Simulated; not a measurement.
# A bilayer of two SnS₂ sheets: a line through a two-coordinate scan

One line of a two-coordinate grid on a bilayer of two SnS₂ sheets (6 atoms in the cell): distance between the facing planes of atoms is varied, at slide of the upper layer along the long diagonal of the hexagonal surface cell, from S4 above S3 = 2.12 Å.

Method: DFT PBE+D3(BJ), scalar-relativistic, plane waves, PAW.

21 further runs of the same task are left out: 21 set aside as unsound or not needed.

### 1 The system as given

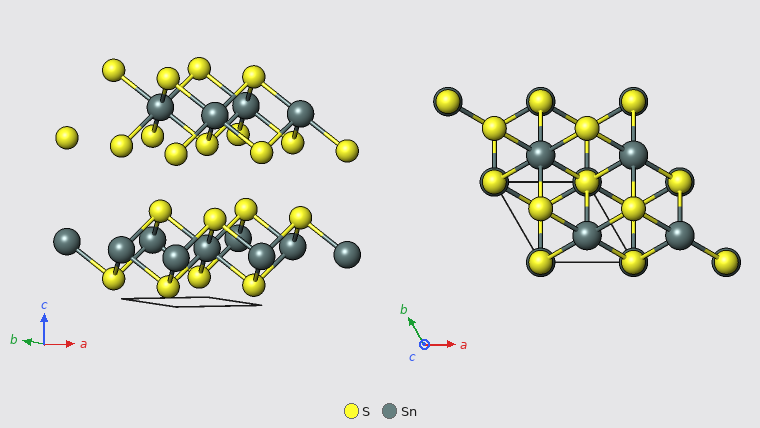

Start, viewed from the side (left, normal up) and from above (right); sulfur yellow, tin teal; 2×2 surface cells, with atoms on the cell's edges repeated; the outline under the slab is one cell, and the vacuum is left out.

As a file:

```
S Sn
1.0
     3.66478    0.00000    0.00000
    -1.83239    3.17380    0.00000
     0.00000    0.00000   23.43665
S Sn
4 2
Direct
  0.33333 0.66667 0.19201
  0.66667 0.33333 0.31866
  0.00000 0.00000 0.44410
  0.33333 0.66667 0.57076
  0.00000 0.00000 0.25533
  0.66667 0.33333 0.50743
```

This is the geometry of the first run shown, built on a cell relaxed beforehand with the same method.

### 2 What is varied

Atoms count from 1 in the order of the input.

The upper layer of a bilayer is slid along a line and lifted, both layers rigid.

The axes are (1) slide of the upper layer along the long diagonal of the hexagonal surface cell, from S4 above S3: 9 values from 0.00 to 5.64 Å, periodic; (2) distance between the facing planes of atoms: 6 values from 2.94 to 4.74 Å.

Nothing else is relaxed. Energies count from the two layers apart. Points are written as (first, second).

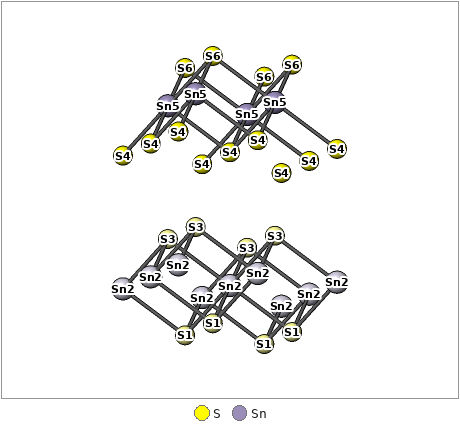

The geometry at (2.12 Å, 2.94 Å).

### 3 The run at (2.12 Å, 2.94 Å)

The cell repeats along c, and a dipole correction in the vacuum removes the field between the copies.

Contents of input.yaml:

```yaml
crystal:
  lattice:
    - [3.664784529, 0.0, 0.0]
    - [-1.8323922645, 3.1737965015, 0.0]
    - [0.0, 0.0, 23.4366472095]
  atoms:
    - { symbol: S, position: [0.3333333333, 0.6666666667, 0.1920069863] }
    - { symbol: Sn, position: [0.0, 0.0, 0.2553335274] }
    - { symbol: S, position: [0.6666666667, 0.3333333333, 0.3186600685] }
    - { symbol: S, position: [1.0, 0.0, 0.4441046329] }
    - { symbol: Sn, position: [0.6666666667, -0.6666666667, 0.507431174] }
    - { symbol: S, position: [1.3333333333, -0.3333333333, 0.570757715] }
basis:
  ecutwfc: 420
kpoints:
  mp_grid: { grid: [9, 9, 1] }
hamiltonian:
  xc: pbe
  dispersion: d3bj
scf:
  occupations: { method: gaussian, width: 0.05 }
output:
  forces: true
  eigenvalues: true
efield:
  axis: 3
  dipole_correction: true
  ramp_width: 0.04
```

On the command line:

```bash
$ dft run input.yaml --threads 1 --pin off --max-ram 3072MiB --backend cpu --events-out ev --progress --plain --runs-dir out
```

Standard output, shortened:

```text
Warning: RAYON_NUM_THREADS=1 ignored (pool sized by the plan → 1); use --threads N
[...]
Pseudopotentials: kind: paw
Pseudopotential: S, paw, valence charge 6, recommended cutoff 420 eV (normal), S.paw
Pseudopotential: Sn, paw, valence charge 14, recommended cutoff 420 eV (normal), Sn.paw
Functional definition: PBE
[...]
Crystal: 6 atoms, lattice volume = 272.598 Å³
Basis set: ecut = 420 eV, 5287 PW (Γ), exchange–correlation on 50×50×320 points (8 copies of the dense FFT grid, shifted against one another)
Bands: 32, of which v1, the nominal top of the filled ones, is band 26 counted from 1 (25 counted from 0)
Symmetry: 6 space group operations
k-points: 12 of 81 (time reversal used)
[...]
SCF iter   1: F=—  HF=-15660.544065 eV  |F-HF|=—  |Δ(HF+E_count)|=         —  Δρ=1.09e-3  dr2=1.57e-2  ethr=1.77e-3  p=-0.000 e·Å  D=-5.00e-7 V/Å  ΔV_dip=0.00 eV  dr2_dipole=4.68e-8  V_vac-E_F(+/−)=5.88/5.88 eV  ⟨swp⟩=11.8  Hψ=2331  notcnv=0
[...]
SCF iter   8: F=-15660.541052 eV  HF=-15660.541052 eV  |F-HF|=1.00e-8  |Δ(HF+E_count)|=   1.94e-8  Δρ=2.60e-6  dr2=4.06e-8  ethr=1.92e-10  p=-0.000 e·Å  D=-1.34e-5 V/Å  ΔV_dip=0.00 eV  dr2_dipole=1.24e-8  V_vac-E_F(+/−)=6.04/6.04 eV  ⟨swp⟩=12.0  Hψ=1884  notcnv=0
[...]
SCF converged after 8 iterations
Free energy (F): -15660.541052 eV
[...]
E sigma→0 (E₀):  -15660.541052 eV
Fermi energy:    0.499868 eV
Dipole field:    D = 0.000115 V/Å  (p = 0.000173 e·Å, saw-weighted, corrected)
Work function:   Φ+ = 6.0381 eV   Φ− = 6.0407 eV
Levels:          The Fermi level and band energies are counted from a zero that moves with the ramp; work functions are not
[...]
--- Forces (eV/Å), atoms counted from 1 ---
  atom   1  S      0.00000000     0.00000000     0.01926115
  atom   2  Sn     0.00000000     0.00000000     0.02253597
  atom   3  S      0.00000000    -0.00000000    -0.05785476
  atom   4  S      0.00000000     0.00000000     0.05771795
  atom   5  Sn    -0.00000000    -0.00000000    -0.02230899
  atom   6  S      0.00000000    -0.00000000    -0.01938649
[...]
--- Band table (eV; the first three rows and the last of 12) ---
[...]
```

Run time: 11 s. Hardware: 1 thread of Arm Neoverse V2, shared host; peak memory 0.42 GiB.

From the log: gap on the mesh 1.40 eV; ionisation potential 6.74 eV; electron affinity 5.34 eV.

Energy on the map's scale: −285 mJ/m².

### 4 Point (2.12 Å, 3.21 Å)

input.yaml, as its differences from that of step 3:

```diff
@@ -9,5 +9,5 @@
     - { symbol: S, position: [0.6666666667, 0.3333333333, 0.3186600685] }
-    - { symbol: S, position: [1.0, 0.0, 0.4441046329] }
-    - { symbol: Sn, position: [0.6666666667, -0.6666666667, 0.507431174] }
-    - { symbol: S, position: [1.3333333333, -0.3333333333, 0.570757715] }
+    - { symbol: S, position: [1.0, 0.0, 0.4556250521] }
+    - { symbol: Sn, position: [0.6666666667, -0.6666666667, 0.5189515931] }
+    - { symbol: S, position: [1.3333333333, -0.3333333333, 0.5822781342] }
 basis:
```

On the command line:

```bash
$ dft run input.yaml --threads 1 --pin off --max-ram 3072MiB --backend cpu --events-out ev --progress --plain --runs-dir out
```

Standard output, shortened:

```text
Warning: RAYON_NUM_THREADS=1 ignored (pool sized by the plan → 1); use --threads N
[...]
[... 4 set-up lines as earlier in the session ...]
[...]
Crystal: 6 atoms, lattice volume = 272.598 Å³
Basis set: ecut = 420 eV, 5287 PW (Γ), exchange–correlation on 50×50×320 points (8 copies of the dense FFT grid, shifted against one another)
Bands: 32, of which v1, the nominal top of the filled ones, is band 26 counted from 1 (25 counted from 0)
[... 1 set-up line as earlier in the session ...]
k-points: 12 of 81 (time reversal used)
[...]
SCF iter   8: F=-15660.533745 eV  HF=-15660.533745 eV  |F-HF|=6.69e-8  |Δ(HF+E_count)|=   1.96e-8  Δρ=2.22e-6  dr2=5.42e-8  ethr=1.92e-10  p=-0.000 e·Å  D=-2.01e-5 V/Å  ΔV_dip=0.00 eV  dr2_dipole=2.69e-8  V_vac-E_F(+/−)=6.02/6.02 eV  ⟨swp⟩=5.6  Hψ=1403  notcnv=0
[...]
SCF converged after 8 iterations
Free energy (F): -15660.533745 eV
[...]
E sigma→0 (E₀):  -15660.533745 eV
Fermi energy:    0.519999 eV
Dipole field:    D = 0.000169 V/Å  (p = 0.000255 e·Å, saw-weighted, corrected)
Work function:   Φ+ = 6.0150 eV   Φ− = 6.0190 eV
Levels:          The Fermi level and band energies are counted from a zero that moves with the ramp; work functions are not
[...]
--- Forces (eV/Å), atoms counted from 1 ---
  atom   1  S      0.00000000     0.00000000     0.01462223
  atom   2  Sn     0.00000000     0.00000000     0.03434105
  atom   3  S     -0.00000000    -0.00000000     0.01066262
  atom   4  S      0.00000000     0.00000000    -0.01085986
  atom   5  Sn    -0.00000000    -0.00000000    -0.03400147
  atom   6  S      0.00000000    -0.00000000    -0.01482472
[...]
--- Band table (eV; the first three rows and the last of 12) ---
[...]
```

It took 10 s on 1 thread of Arm Neoverse V2, shared host; peak memory 0.42 GiB.

Read from this run: gap on the mesh 1.47 eV; ionisation potential 6.75 eV; electron affinity 5.28 eV.

On the map this point reads −275 mJ/m².

### 5 Grid point (2.12 Å, 3.74 Å)

input.yaml, as its differences from that of step 4:

```diff
@@ -9,5 +9,5 @@
     - { symbol: S, position: [0.6666666667, 0.3333333333, 0.3186600685] }
-    - { symbol: S, position: [1.0, 0.0, 0.4556250521] }
-    - { symbol: Sn, position: [0.6666666667, -0.6666666667, 0.5189515931] }
-    - { symbol: S, position: [1.3333333333, -0.3333333333, 0.5822781342] }
+    - { symbol: S, position: [1.0, 0.0, 0.4782392082] }
+    - { symbol: Sn, position: [0.6666666667, -0.6666666667, 0.5415657493] }
+    - { symbol: S, position: [1.3333333333, -0.3333333333, 0.6048922904] }
 basis:
```

On the command line:

```bash
$ dft run input.yaml --threads 1 --pin off --max-ram 3072MiB --backend cpu --events-out ev --progress --plain --runs-dir out
```

Standard output:

```text
Warning: RAYON_NUM_THREADS=1 ignored (pool sized by the plan → 1); use --threads N
Engine: dft, aarch64-unknown-linux-gnu
[... 4 set-up lines as earlier in the session ...]
  parameter kappa = 0.804
  parameter beta = 0.06672455060314922
  exchange = pbe_x(kappa = kappa, mu = beta*pi^2/3)
  correlation = pbe_c(beta = beta)
Crystal: 6 atoms, lattice volume = 272.598 Å³
Basis set: ecut = 420 eV, 5287 PW (Γ), exchange–correlation on 50×50×320 points (8 copies of the dense FFT grid, shifted against one another)
Bands: 32, of which v1, the nominal top of the filled ones, is band 26 counted from 1 (25 counted from 0)
[... 1 set-up line as earlier in the session ...]
k-points: 12 of 81 (time reversal used)
Non-local potential: S, projectors of the file, l = 0: 2, l = 1: 2, l = 2: 2
Non-local potential: Sn, projectors of the file, l = 0: 2, l = 1: 2, l = 2: 2, l = 3: 2
PAW form: soft (Blöchl's): semilocal exchange-correlation on the pseudo side does not see the compensation charge
PAW one-centre angular grid: S, 110 points (default); XC on 64 Gauss nodes
PAW one-centre angular grid: Sn, 590 points (default); XC on 64 Gauss nodes
Initial density: superposition of atomic densities (neutral atoms: chi_scale 0, normalization atom), corrected by the library's trained network
Initial wavefunctions: pseudopotential atomic-orbital guess
Functional: x = pbe(κ = 0.804, μ = 0.2195149727645171), c = pbe(β = 0.06672455060314922)
SCF iter   1: F=—  HF=-15660.490949 eV  |F-HF|=—  |Δ(HF+E_count)|=         —  Δρ=1.09e-3  dr2=4.41e-3  ethr=1.77e-3  p=0.000 e·Å  D=9.49e-6 V/Å  ΔV_dip=-0.00 eV  dr2_dipole=1.66e-10  V_vac-E_F(+/−)=5.82/5.82 eV  ⟨swp⟩=11.6  Hψ=2310  notcnv=0
efield: sawtooth ramp at fractional position 0.8784 (placed from the atoms, in the widest stretch of the axis that holds none; the zero of the levels goes with the place), width 0.0400; the density the first Hamiltonian is built on has a dipole p = 0.000 e·Å; the dipole correction subtracts the counter field D = 9.49e-6 V/Å, which shifts the + side's vacuum level by -0.00 eV against the − side's; the planar-averaged density in the ramp window peaks in size at 3.7e-5 e/Å³
preconditioner: auto → Resta (q_TF=auto, 2.070 Å⁻¹)  ε∞=2.1  [insulator: Δε(μ)=1.544 eV  Ē_g=15.475 eV  σ=0.050 eV  W_gap=1.00  n_scr=44 (ndim 8)  ℏωp=16.2 eV  f_vac=0.467  D(μ)=0.00/eV (n_scr^D=0)  ε∞_Penn≈2.1  vacuum switching on, ρ_ref=1.7e-2 e/Å³]
SCF iter   2: F=—  HF=-15660.488412 eV  |F-HF|=—  |Δ(HF+E_count)|=   2.54e-3  Δρ=5.41e-4  dr2=9.56e-4  ethr=8.48e-6  p=0.000 e·Å  D=9.71e-6 V/Å  ΔV_dip=-0.00 eV  dr2_dipole=6.24e-9  V_vac-E_F(+/−)=5.90/5.91 eV  ⟨swp⟩=2.1  Hψ=820  notcnv=0  defer=11
SCF iter   3: F=—  HF=-15660.489031 eV  |F-HF|=—  |Δ(HF+E_count)|=   6.18e-4  Δρ=2.76e-4  dr2=9.04e-4  ethr=1.84e-6  p=-0.000 e·Å  D=-1.76e-5 V/Å  ΔV_dip=0.00 eV  dr2_dipole=2.56e-8  V_vac-E_F(+/−)=5.97/5.97 eV  ⟨swp⟩=3.0  Hψ=705  notcnv=0  defer=11
SCF iter   4: F=—  HF=-15660.489261 eV  |F-HF|=—  |Δ(HF+E_count)|=   2.30e-4  Δρ=1.61e-4  dr2=3.20e-4  ethr=1.74e-6  p=0.000 e·Å  D=1.62e-5 V/Å  ΔV_dip=-0.00 eV  dr2_dipole=1.32e-8  V_vac-E_F(+/−)=5.96/5.96 eV  ⟨swp⟩=2.0  Hψ=449  notcnv=0  defer=11
SCF iter   5: F=—  HF=-15660.489293 eV  |F-HF|=—  |Δ(HF+E_count)|=   3.25e-5  Δρ=6.37e-5  dr2=1.68e-5  ethr=6.16e-7  p=0.000 e·Å  D=3.58e-6 V/Å  ΔV_dip=-0.00 eV  dr2_dipole=4.40e-10  V_vac-E_F(+/−)=5.98/5.98 eV  ⟨swp⟩=2.0  Hψ=428  notcnv=0  defer=11
SCF iter   6: F=—  HF=-15660.489333 eV  |F-HF|=—  |Δ(HF+E_count)|=   4.01e-5  Δρ=1.56e-5  dr2=1.51e-6  ethr=3.24e-8  p=0.000 e·Å  D=2.30e-6 V/Å  ΔV_dip=-0.00 eV  dr2_dipole=1.88e-10  V_vac-E_F(+/−)=5.99/5.99 eV  ⟨swp⟩=3.0  Hψ=707  notcnv=0  defer=11
SCF iter   7: F=-15660.489333 eV  HF=-15660.489333 eV  |F-HF|=8.16e-8  |Δ(HF+E_count)|=   2.16e-7  Δρ=4.60e-6  dr2=5.72e-8  ethr=1.92e-10  p=-0.000 e·Å  D=-5.05e-7 V/Å  ΔV_dip=0.00 eV  dr2_dipole=2.17e-11  V_vac-E_F(+/−)=5.99/5.99 eV  ⟨swp⟩=12.0  Hψ=2140  notcnv=0
SCF 1 converged in 7 iterations: F = -15660.489333 eV  dr2 = 5.72e-8
SCF converged after 7 iterations
Free energy (F): -15660.489333 eV
Harris-Foulkes:  -15660.489333 eV  (|F-HF|=8.16e-8)
Internal energy: -15660.489333 eV  (E = F + TS)
E sigma→0 (E₀):  -15660.489333 eV
Fermi energy:    0.548913 eV
Dipole field:    D = 0.000005 V/Å  (p = 0.000007 e·Å, saw-weighted, corrected)
Work function:   Φ+ = 5.9865 eV   Φ− = 5.9867 eV
Levels:          The Fermi level and band energies are counted from a zero that moves with the ramp; work functions are not
--- Per-component energies (eV) ---
  E_band       = -577.893833
  E_kinetic    = 799.943465
  E_local      = -22499.959290  (includes V_loc(G=0)·N_el)
  E_nonlocal   = 53.896419
  E_hartree    = 11177.417478
  E_xc         = -1148.774477
  E_vxc        = -536.593183  (∫ρ·V_xc dr)
  E_paw        = -10686.555490  (= ΣΔE_a)
  E_vpaw       = -750.024466  (= ΣTr[D̂ρ^β])
  E_aug_tail   = 0.000006  (compensation charges beyond the density's cutoff)
  E_efield     = 0.000000  (sawtooth field / dipole correction)
  E_vefield    = 0.000000  (∫n·V_field dr)
  E_ewald      = 6645.086613
  E_disp       = -1.544057  (pairwise vdW)
  E_smearing   = -0.000000  (= −TS)
  E_closure    = -0.000000  (closes the sum)
  Σ components = -15660.489333   (vs F -15660.489333, Δ=0.00e0)
--- Forces (eV/Å), atoms counted from 1 ---
  atom   1  S      0.00000000     0.00000000     0.00924038
  atom   2  Sn     0.00000000     0.00000000     0.03184576
  atom   3  S      0.00000000    -0.00000000     0.05078121
  atom   4  S      0.00000000     0.00000000    -0.05078846
  atom   5  Sn    -0.00000000    -0.00000000    -0.03183181
  atom   6  S      0.00000000    -0.00000000    -0.00924627
  max |Σ_I F_I| component: 8.09e-7 eV/Å
--- Band table (eV; the first three rows and the last of 12) ---
  k-point 0: bands = ["-21.0058", "-21.0058", "-21.0058", "-21.0058", "-20.9631", "-20.9631", "-20.9388", "-20.9388", "-20.9388", "-20.9388", "-13.6534", "-13.6359", "-11.9312", "-11.8910", "-5.2339", "-5.0601", "-1.3058", "-0.8803", "-0.7051", "-0.7051", "-0.6921", "-0.6921", "-0.3278", "-0.3278", "-0.3153", "-0.3153", "2.0566", "2.4095", "3.6223", "3.6385", "5.2234", "5.2234"]
  k-point 1: bands = ["-21.0126", "-21.0126", "-20.9985", "-20.9985", "-20.9579", "-20.9578", "-20.9438", "-20.9438", "-20.9387", "-20.9387", "-13.5184", "-13.5010", "-11.8327", "-11.7938", "-5.2537", "-5.1092", "-1.6577", "-1.5918", "-1.2099", "-1.0629", "-1.0489", "-0.8810", "-0.8337", "-0.7515", "-0.2449", "-0.2270", "2.5492", "2.7426", "4.2065", "4.2535", "5.0502", "5.2054"]
  k-point 2: bands = ["-21.0329", "-21.0329", "-20.9829", "-20.9829", "-20.9577", "-20.9577", "-20.9403", "-20.9403", "-20.9352", "-20.9352", "-13.1275", "-13.1106", "-11.5791", "-11.5444", "-5.4721", "-5.4132", "-3.0069", "-2.9174", "-1.8121", "-1.6906", "-1.6430", "-1.6277", "-1.0364", "-0.7084", "-0.2872", "-0.2605", "2.5083", "2.5349", "4.5307", "4.7779", "5.8407", "5.9681"]
  k-point 11: bands = ["-21.0245", "-21.0245", "-21.0245", "-21.0245", "-20.9407", "-20.9407", "-20.9407", "-20.9407", "-20.9143", "-20.9143", "-11.3173", "-11.3173", "-11.3141", "-11.3141", "-7.1030", "-7.1030", "-3.7849", "-3.7694", "-3.7694", "-3.7457", "-3.3558", "-3.3558", "-0.9181", "-0.8930", "-0.8930", "-0.8496", "2.4282", "2.4282", "5.6554", "5.8671", "5.8671", "6.1144"]
```

It took 9.5 s on 1 thread of Arm Neoverse V2, shared host; peak memory 0.42 GiB.

From the log: gap on the mesh 1.55 eV; ionisation potential 6.76 eV; electron affinity 5.21 eV.

That is −214 mJ/m² from the zero.

[end of part 1 of 2]
